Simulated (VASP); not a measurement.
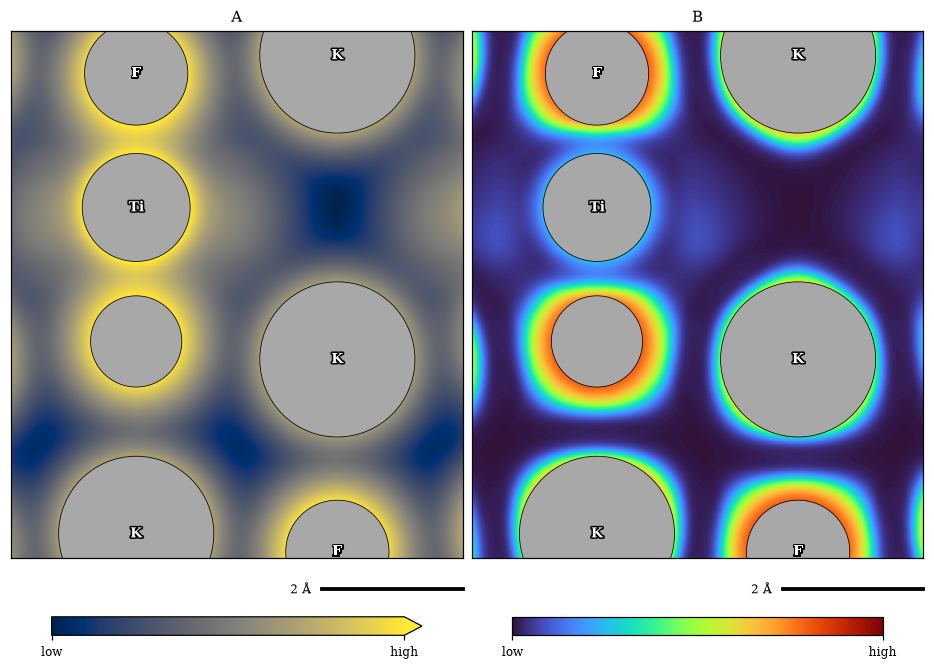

K$_{2}$TiF$_{6}$: 2 fields on the (011̄) plane of the conventional cell, with unlabelled colour scales. Grey discs cover the atomic cores.

Space group P-3m1; not relaxed (largest force 0.8 eV/Å).

Method: Kohn-Sham DFT of a periodic cell, PBE, VASP PAW PBE potentials, recommended in VASP.

```
CELL_PARAMETERS angstrom
5.71500 0.00000 0.00000
-2.85750 4.94934 0.00000
0.00000 0.00000 4.65600
ATOMIC_POSITIONS crystal
Ti 0.00000 0.00000 0.00000
K 0.66667 0.33333 0.30000
K 0.33333 0.66667 0.70000
F 0.84400 0.68800 0.75600
F 0.31200 0.15600 0.75600
F 0.84400 0.15600 0.75600
F 0.68800 0.84400 0.24400
F 0.15600 0.31200 0.24400
F 0.15600 0.84400 0.24400
```

The panels show electron localisation function and valence pseudo-density in some order. Assign them.

Answer. Panel A: valence pseudo-density. Panel B: electron localisation function. From the grid: Ti–F (1.92 Å): ρ is about 0.72 e/Å³ halfway; the ELF peaks at about 0.80 in the valence shell of F, 0.6 Å from its nucleus, and is about 0.20 at the midpoint (no shared electron pair shows on this line). K–F (2.75 Å): the density is about 0.09 e/Å³ at the midpoint; the ELF is about 0 at the midpoint; an ionic contact with no shared pair.

Run time: the PBE single point behind this (9 atoms in its input) took 2.1 min of wall time on one MPI rank of Intel Xeon 6975P-C (Granite Rapids). Launch command: `mpirun -np 1 vasp_std > vasp.out`. The host was shared with other jobs.
